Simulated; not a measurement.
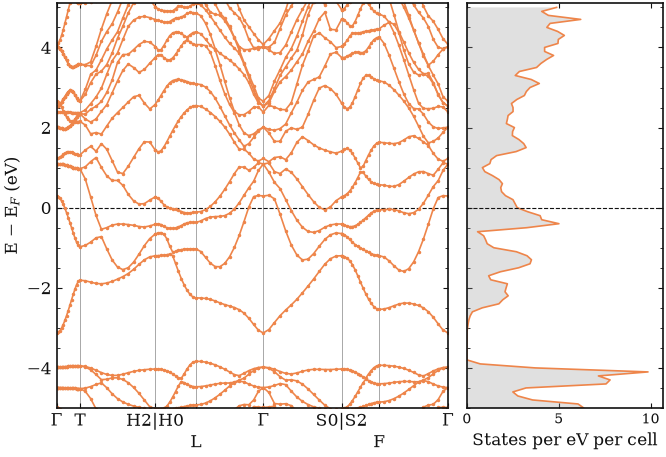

Band structure and density of states. Energies are counted from the Fermi level.

Which of these calculations gave it?
A. ScAl, space group Pm-3m, 2 atoms in the cell; r2SCAN
B. Al$_{3}$Cu, space group P4/mmm, 4 atoms in the cell; r2SCAN
C. Hf$_{3}$N$_{2}$, space group R3m, 5 atoms in the cell; PBEsol

C. A metal: 3 bands cross the Fermi level along this path. At Γ the nearest levels lie 3.13 eV below and 0.29 eV above the Fermi level. A rhombohedral lattice: the path Γ–T–H2|H0–L–Γ–S0|S2–F–Γ runs through the special points of its Brillouin zone.

Level of theory: DFT PBEsol, scalar-relativistic, plane waves, PAW, no spin polarisation, 12×12×12 k mesh, 420 eV cutoff, Gaussian smearing of 0.1 eV.

The cell is at −7 GPa in this functional. Spin-orbit coupling is left out, which matters for Hf.

Wall times: r2SCAN single point (2 runs, 2 to 4 atoms), 16 to 52 s each; PBEsol single point (5 atoms), 4.6 min. They ran on one thread of various AMD EPYC and Intel Xeon processors. This isn't a like-for-like benchmark. The hosts were shared, and the program was a development build.
